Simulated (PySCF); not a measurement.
**Run report: TaRu, density-of-states run (part 1 of 2)**

- system: TaRu (P4/mmm, 2 atoms in the cell)
- method: Kohn-Sham DFT of a periodic cell in Gaussian orbitals, PBEsol, DZVP-MOLOPT-SR/GTH-PBE, no spin polarisation (PySCF 2.14.0)

The structure derives from an entry of the Crystallography Open Database.

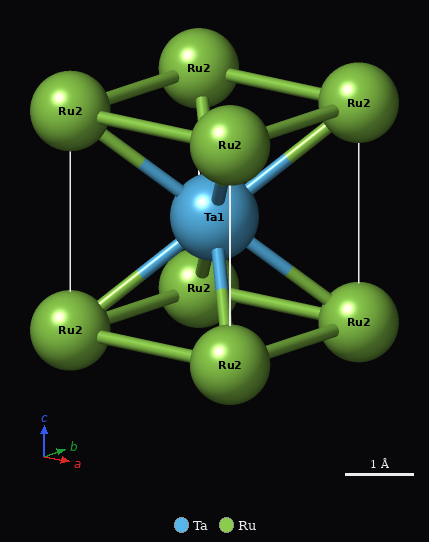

**Figure 1.** The structure (ball-and-stick view of the cell of the calculation, seen at an oblique angle; atoms are numbered from 1 in the order of the input). An atom can appear more than once, as a periodic image.

### Summary

| quantity | value |
| --- | --- |
| outcome | converged |
| space group (tolerance 0.01 Å) | P4/mmm (123) |
| electrons treated | 29 |
| free energy | −4157.8363 eV |
| total energy | −4157.8160 eV |
| Fermi energy | 21.547 eV |
| gap on the k-point mesh | none (metallic) |
| hardware | 4 threads of AMD EPYC (Zen 3), 189 GiB of memory available, shared host |

### Remarks

Spin–orbit coupling is left out, which matters for Ta.

### The input
```python
import json
import numpy as np
from pyscf.pbc import gto, scf, dft, df

cell = gto.Cell()
cell.basis = {'Ru': 'DZVP-MOLOPT-SR-GTH-q16', 'Ta': 'DZVP-MOLOPT-SR-GTH-q13'}
cell.pseudo = {'Ru': 'GTH-PBE-q16', 'Ta': 'GTH-PBE-q13'}
cell.fromfile('POSCAR', format='poscar')
cell.ke_cutoff = 88  # hartree
cell.exp_to_discard = 0.02
cell.precision = 1e-08
cell.space_group_symmetry = True
cell.symmorphic = False
cell.max_memory = 5880  # MB
cell.verbose = 4
cell.build()

res = {}
kpts = cell.make_kpts([9, 9, 8], space_group_symmetry=True, time_reversal_symmetry=True)
cell.space_group_symmetry = False  # the mesh holds the operations; no search on the supercells of the integral code
mf = dft.KRKS(cell, kpts, xc='pbesol')
mf = mf.multigrid_numint()
mf = mf.smearing(sigma=0.00183747, method='fermi')  # hartree
mf.conv_tol = 1e-07
mf.max_cycle = 60

mf.kernel()
res.update(converged=bool(mf.converged), e_tot=mf.e_tot, nelec=cell.nelectron, nao=cell.nao, mesh=list(map(int, cell.mesh)), a=cell.lattice_vectors().tolist(), coords=cell.atom_coords().tolist(),
           mo_energy=[np.real(x).tolist() for x in mf.mo_energy], mo_occ=[np.real(x).tolist() for x in mf.mo_occ])
res.update(e_free=mf.e_free, e_zero=mf.e_zero)
res.update(kpts=kpts.kpts_scaled_ibz.tolist(), weights=kpts.weights_ibz.tolist())
res['parts'] = {k: float(np.real(v)) for k, v in mf.scf_summary.items() if np.isscalar(v)}
json.dump(res, open('results.json', 'w'))
if not mf.converged:
    raise SystemExit('SCF not converged')

print('levels (eV)')
for i, kp in enumerate(res['kpts'][:40]):
    print('k %7.4f %7.4f %7.4f  ' % tuple(kp), ' '.join('%.3f' % (x * 27.211386) for x in res['mo_energy'][i][:20]))

mf = mf.to_khf()  # unfold to the whole mesh
kpts = mf.kpts
# Mulliken populations
dm, s = np.asarray(mf.make_rdm1()), np.asarray(mf.get_ovlp())
sites = cell.aoslice_by_atom()[:, 2:]
tot = np.einsum('kij,kji->i', dm, s).real / len(kpts)
res['mulliken'] = [cell.atom_charge(i) - tot[a0:a1].sum() for i, (a0, a1) in enumerate(sites)]
print('Mulliken charges', np.round(res['mulliken'], 5))

# density of states, Gaussians of 0.15 eV
e = np.asarray(mf.mo_energy).real.reshape(1, -1) * 27.211386
ef = mf.get_fermi()
ef = np.max(ef) * 27.211386
x = np.arange(-15, 10.01, 0.1) + round(ef, 1)
dos = np.exp(-((x[:, None, None] - e) / 0.15) ** 2 / 2).sum(-1).T / (0.15 * np.sqrt(2 * np.pi) * len(kpts)) * 2
res.update(dos_e=x.tolist(), dos=dos.tolist())
for a, b in zip(x[::5], dos.T[::5]):
    print('%8.2f' % a, ' '.join('%9.4f' % y for y in b))

# density on a uniform mesh
grids = dft.gen_grid.UniformGrids(cell)
grids.mesh = [17, 17, 19]
grids.build()
ni = dft.numint.KNumInt()
rho = [ni.get_rho(cell, x, grids, kpts) for x in [dm]]
np.save('rho.npy', np.reshape(rho, (-1, *grids.mesh)))
res['done'] = True
json.dump(res, open('results.json', 'w'))
```

### File POSCAR
```
TaRu
1.0
    3.0530000000      0.0000000000      0.0000000000
    0.0000000000      3.0530000000      0.0000000000
    0.0000000000      0.0000000000      3.3890000000
Ta Ru
1 1
Direct
    0.5000000000      0.5000000000      0.5000000000
    0.0000000000      0.0000000000      0.0000000000
```

Launch command:
```bash
OMP_NUM_THREADS=4 python -u run.py > log
```

### Output
```
UserWarning: Electron number 29 and spin 0 are not consistent in cell

  warnings.warn('Electron number %d and spin %d are not consistent '
Discarded 0 diffused primitive functions, 0 contracted functions
time reversal: False
k-points in IBZ                         weights
  0:  0.000000,  0.000000,  0.000000    1/648
  1:  0.000000,  0.000000,  0.500000    1/648
  2:  0.000000,  0.000000,  0.625000    2/648
  3:  0.000000,  0.000000,  0.750000    2/648
  4:  0.000000,  0.000000,  0.875000    2/648
  5:  0.555556,  0.000000,  0.000000    4/648
  6:  0.555556,  0.000000,  0.500000    4/648
  7:  0.555556,  0.000000,  0.625000    8/648
  8:  0.555556,  0.000000,  0.750000    8/648
  9:  0.555556,  0.000000,  0.875000    8/648
 10:  0.555556,  0.555556,  0.000000    4/648
 11:  0.555556,  0.555556,  0.500000    4/648
 12:  0.555556,  0.555556,  0.625000    8/648
 13:  0.555556,  0.555556,  0.750000    8/648
 14:  0.555556,  0.555556,  0.875000    8/648
 15:  0.666667,  0.000000,  0.000000    4/648
 16:  0.666667,  0.000000,  0.500000    4/648
 17:  0.666667,  0.000000,  0.625000    8/648
 18:  0.666667,  0.000000,  0.750000    8/648
 19:  0.666667,  0.000000,  0.875000    8/648
 20:  0.666667,  0.555556,  0.000000    8/648
 21:  0.666667,  0.555556,  0.500000    8/648
 22:  0.666667,  0.555556,  0.625000    16/648
 23:  0.666667,  0.555556,  0.750000    16/648
 24:  0.666667,  0.555556,  0.875000    16/648
 25:  0.666667,  0.666667,  0.000000    4/648
 26:  0.666667,  0.666667,  0.500000    4/648
 27:  0.666667,  0.666667,  0.625000    8/648
 28:  0.666667,  0.666667,  0.750000    8/648
 29:  0.666667,  0.666667,  0.875000    8/648
 30:  0.777778,  0.000000,  0.000000    4/648
 31:  0.777778,  0.000000,  0.500000    4/648
 32:  0.777778,  0.000000,  0.625000    8/648
 33:  0.777778,  0.000000,  0.750000    8/648
 34:  0.777778,  0.000000,  0.875000    8/648
 35:  0.777778,  0.555556,  0.000000    8/648
 36:  0.777778,  0.555556,  0.500000    8/648
 37:  0.777778,  0.555556,  0.625000    16/648
 38:  0.777778,  0.555556,  0.750000    16/648
 39:  0.777778,  0.555556,  0.875000    16/648
 40:  0.777778,  0.666667,  0.000000    8/648
 41:  0.777778,  0.666667,  0.500000    8/648
 42:  0.777778,  0.666667,  0.625000    16/648
 43:  0.777778,  0.666667,  0.750000    16/648
 44:  0.777778,  0.666667,  0.875000    16/648
 45:  0.777778,  0.777778,  0.000000    4/648
 46:  0.777778,  0.777778,  0.500000    4/648
 47:  0.777778,  0.777778,  0.625000    8/648
 48:  0.777778,  0.777778,  0.750000    8/648
 49:  0.777778,  0.777778,  0.875000    8/648
 50:  0.888889,  0.000000,  0.000000    4/648
 51:  0.888889,  0.000000,  0.500000    4/648
 52:  0.888889,  0.000000,  0.625000    8/648
 53:  0.888889,  0.000000,  0.750000    8/648
 54:  0.888889,  0.000000,  0.875000    8/648
 55:  0.888889,  0.555556,  0.000000    8/648
 56:  0.888889,  0.555556,  0.500000    8/648
 57:  0.888889,  0.555556,  0.625000    16/648
 58:  0.888889,  0.555556,  0.750000    16/648
 59:  0.888889,  0.555556,  0.875000    16/648
 60:  0.888889,  0.666667,  0.000000    8/648
 61:  0.888889,  0.666667,  0.500000    8/648
 62:  0.888889,  0.666667,  0.625000    16/648
 63:  0.888889,  0.666667,  0.750000    16/648
 64:  0.888889,  0.666667,  0.875000    16/648
 65:  0.888889,  0.777778,  0.000000    8/648
 66:  0.888889,  0.777778,  0.500000    8/648
 67:  0.888889,  0.777778,  0.625000    16/648
 68:  0.888889,  0.777778,  0.750000    16/648
 69:  0.888889,  0.777778,  0.875000    16/648
 70:  0.888889,  0.888889,  0.000000    4/648
 71:  0.888889,  0.888889,  0.500000    4/648
 72:  0.888889,  0.888889,  0.625000    8/648
 73:  0.888889,  0.888889,  0.750000    8/648
 74:  0.888889,  0.888889,  0.875000    8/648

******** <class 'pyscf.pbc.scf.smearing.SmearingKsymAdaptedKRKS'> ********
method = SmearingKsymAdaptedKRKS
initial guess = minao
damping factor = 0
level_shift factor = 0
DIIS = <class 'pyscf.scf.diis.CDIIS'>
diis_start_cycle = 1
diis_space = 8
diis_damp = 0
SCF conv_tol = 1e-07
SCF conv_tol_grad = None
SCF max_cycles = 60
direct_scf = True
direct_scf_tol = 1e-13

******** PBC SCF flags ********
N kpts (BZ) = 648
N kpts (IBZ) = 75
Exchange divergence treatment (exxdiv) = ewald
    madelung (= occupied orbital energy shift) = 0.054884074828164514
    Total energy shift due to Ewald probe charge = -1/2 * Nelec*madelung = -0.795819085008
DF object = <pyscf.pbc.df.fft.FFTDF object>
XC functionals = pbesol
small_rho_cutoff = 0
Uniform grid, mesh = [27 27 29]
Set gradient conv threshold to 0.000316228
nelec by numeric integration = 29.000000000000693
init E= -152.811488476477
    sigma = 0.00183747  Optimized mu = 0.870436471417  entropy = 0.307649017203
nelec by numeric integration = 29.00000000087117
    Total E(T) = -151.206851922392  Free energy = -151.207417218231  E0 = -151.207134570311
cycle= 1 E= -151.206851922392  delta_E=  1.6  |g|= 19.7  |ddm|= 61.3
    sigma = 0.00183747  Optimized mu = 0.731480333352  entropy = 0.119597761194
nelec by numeric integration = 28.99999999968388
    Total E(T) = -146.465813282008  Free energy = -146.466033039306  E0 = -146.465923160657
cycle= 2 E= -146.465813282008  delta_E= 4.74  |g|= 40.9  |ddm|=  110
    sigma = 0.00183747  Optimized mu = 0.794669725213  entropy = 0.20621126869
nelec by numeric integration = 28.99999999985098
    Total E(T) = -152.577336305015  Free energy = -152.577715212035  E0 = -152.577525758525
cycle= 3 E= -152.577336305015  delta_E= -6.11  |g|= 7.23  |ddm|= 98.8
    sigma = 0.00183747  Optimized mu = 0.788165575276  entropy = 0.401536207173
nelec by numeric integration = 28.99999999950244
    Total E(T) = -152.783440875143  Free energy = -152.784178685877  E0 = -152.78380978051
cycle= 4 E= -152.783440875143  delta_E= -0.206  |g|= 1.85  |ddm|=   17
    sigma = 0.00183747  Optimized mu = 0.792958552821  entropy = 0.37537345849
nelec by numeric integration = 28.999999999560014
    Total E(T) = -152.792961784792  Free energy = -152.793651522261  E0 = -152.793306653527
cycle= 5 E= -152.792961784792  delta_E= -0.00952  |g|= 1.03  |ddm|= 7.74
    sigma = 0.00183747  Optimized mu = 0.791465681454  entropy = 0.403432836543
nelec by numeric integration = 28.99999999953118
    Total E(T) = -152.796502342116  Free energy = -152.79724363785  E0 = -152.796872989983
cycle= 6 E= -152.796502342116  delta_E= -0.00354  |g|= 0.321  |ddm|= 2.23
    sigma = 0.00183747  Optimized mu = 0.791735738194  entropy = 0.404691288201
nelec by numeric integration = 28.999999999529646
    Total E(T) = -152.796823338484  Free energy = -152.797566946585  E0 = -152.797195142534
cycle= 7 E= -152.796823338484  delta_E= -0.000321  |g|= 0.156  |ddm|= 0.347
    sigma = 0.00183747  Optimized mu = 0.791855582445  entropy = 0.406309826334
nelec by numeric integration = 28.999999999528143
    Total E(T) = -152.796917839535  Free energy = -152.797664421651  E0 = -152.797291130593
cycle= 8 E= -152.796917839535  delta_E= -9.45e-05  |g|= 0.00464  |ddm|= 0.353
    sigma = 0.00183747  Optimized mu = 0.791848415354  entropy = 0.406266728261
nelec by numeric integration = 28.999999999528
    Total E(T) = -152.796918020468  Free energy = -152.797664523393  E0 = -152.797291271931
cycle= 9 E= -152.796918020468  delta_E= -1.81e-07  |g|= 0.00115  |ddm|= 0.019
    sigma = 0.00183747  Optimized mu = 0.791851637996  entropy = 0.406268358701
nelec by numeric integration = 28.999999999527947
    Total E(T) = -152.796918023008  Free energy = -152.79766452893  E0 = -152.797291275969
cycle= 10 E= -152.796918023008  delta_E= -2.54e-09  |g|= 0.000253  |ddm|= 0.00419
    sigma = 0.00183747  Optimized mu = 0.791853147501  entropy = 0.40627976884
```

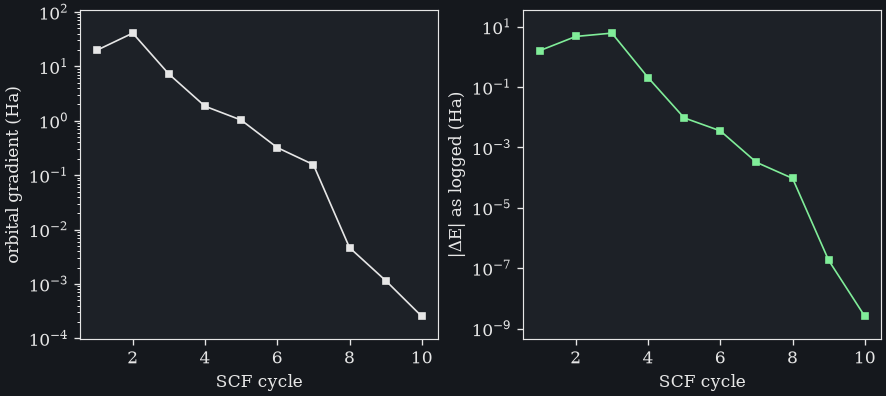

**Figure 2.** Convergence of the self-consistent field: orbital gradient and size of the energy change against the SCF cycle. The residual comes down, with one marked jump up, by a factor of about 2, at step 2.
